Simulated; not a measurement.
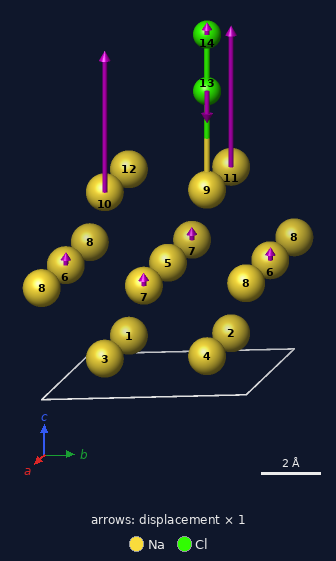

This is a constrained relaxation of a slab of composition Na6Cl (cut from the Im-3m phase). The starting structure is drawn; purple arrows show the displacements, at their true length.

A ball-and-stick model of the cell of the calculation, outlined in the plane, without the vacuum, seen slightly off an axis.

Case: 1 Cl2 a cell, upright, over a top Na site. The slab is the (1 1 0) face of Na with Cl2 on it. 4 atoms are held fixed.

The calculation used an electronic-structure code, DFT PBE+D3(BJ), scalar-relativistic, plane waves, PAW. (plane-wave cutoff 420 eV; k-point mesh 3 × 3 × 1; occupations gaussian; smearing width 0.1 eV; no spin polarisation; dipole correction; atoms relaxed in a fixed cell; force threshold 0.04 eV/Å; at most 100 steps)

### Which element moves most?

Sodium: up to 4.99 Å, against 1.14 Å for chlorine.

### Describe the change and its energy.

The largest moves, 4.99 Å, are those of Na10 and Na11. Na10 goes along the normal (+c). By element the largest moves are Na 4.99 Å, Cl 1.14 Å. The cell doesn't change. Near-neighbour distances that change, for instance: Cl13–Cl14 1.998 → 3.571 Å, Na9–Cl13 3.480 → 2.493 Å. Near contacts open: Cl13–Cl14 (2.00 → 3.57 Å). The energy falls by 2.865 eV per cell of the calculation in 31 accepted moves (33 points after the start). The largest force component left free by the constraints goes from 2.2 to 0.034 eV/Å. 2 steps only repeated the SCF at the same geometry. The forces were under the threshold at step 26 (counted from 0), but the run went on from there. The run took 6.9 min on 4 threads of Arm Neoverse V1, on a shared host, peak memory 1.9 GiB.

Limits of the set-up: the periodic images lie only 7.1 Å apart, so the values are limited by the cell's size.
